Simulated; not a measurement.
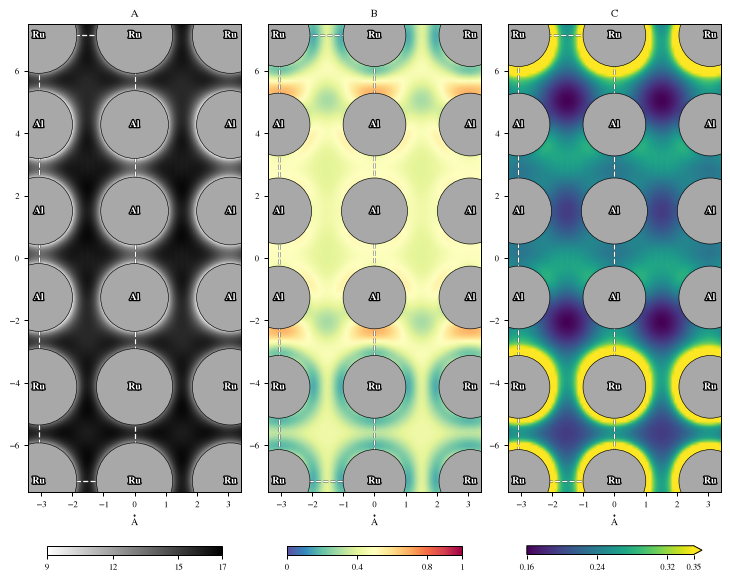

Al3Ru2: 3 fields on the (010) plane of the conventional cell, with unlabelled colour scales. Grey discs cover the atomic cores.

Space group I4/mmm; a cell that goes back to a database of computed crystals (as listed there, or changed since), not necessarily the ambient phase.

Theory: Kohn-Sham DFT of a periodic cell, r2SCAN, built-in PAW.

Match the panels to the quantities (electron localisation function, electrostatic potential energy of an electron and valence pseudo-density).

Panel A: electrostatic potential energy of an electron (low next to the atoms, rising into the space between them). Panel B: electron localisation function. Panel C: valence pseudo-density. From the grid: Al–Al (2.77 Å): ρ at the midpoint is about 0.23 e/Å³; the ELF is about 0.50 at the midpoint.

Cost: a run of the r2SCAN cell relaxation behind this (5 atoms in its input) took 85 s of wall time on 2 threads of Arm Neoverse V2, with a peak memory of 0.77 GiB. The host was shared, so the time is rough. The program was a development build.
